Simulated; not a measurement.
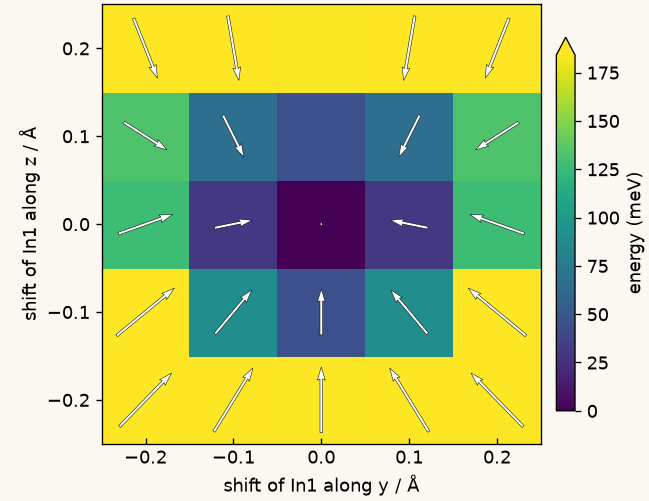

Energy landscape of InGaAs2 (P-4m2, No. 115; 4 atoms in the cell). 
- Atom In1 is moved over a plane while all other atoms and the cell stay fixed (its periodic images move with it) (x along [1 0 0], y along [0 1 0], z along [0 0 1] of the conventional cell).
- First axis: shift of In1 along y. Second axis: shift of In1 along z.
- The grid has 5 × 5 points; 13 points were computed and 12 follow by symmetry.
- Energies are in meV per cell, from the lowest grid point.
- The reference cell is the one listed in the database, not relaxed at this level. The cutoff is low, so the map carries basis-set noise.
- These are results of DFT r2SCAN, scalar-relativistic, plane waves, PAW, not measurements. Settings: cutoff 250 eV, k-mesh 12×12×8 in the order of the run's cell vectors, gaussian smearing 0.15 eV, no spin polarisation.

The picture shows one coloured cell a grid point, arrows along the force (downhill), their lengths compressed, one colour for all values above the top of the scale. 

Question: Summarise what can be read from the map.

Answer: The lowest grid point is at shift of In1 along y = 0.0 Å, shift of In1 along z = 0.0 Å. The highest grid point, shift of In1 along y = −0.2 Å, shift of In1 along z = −0.2 Å, lies 432 meV above the lowest.
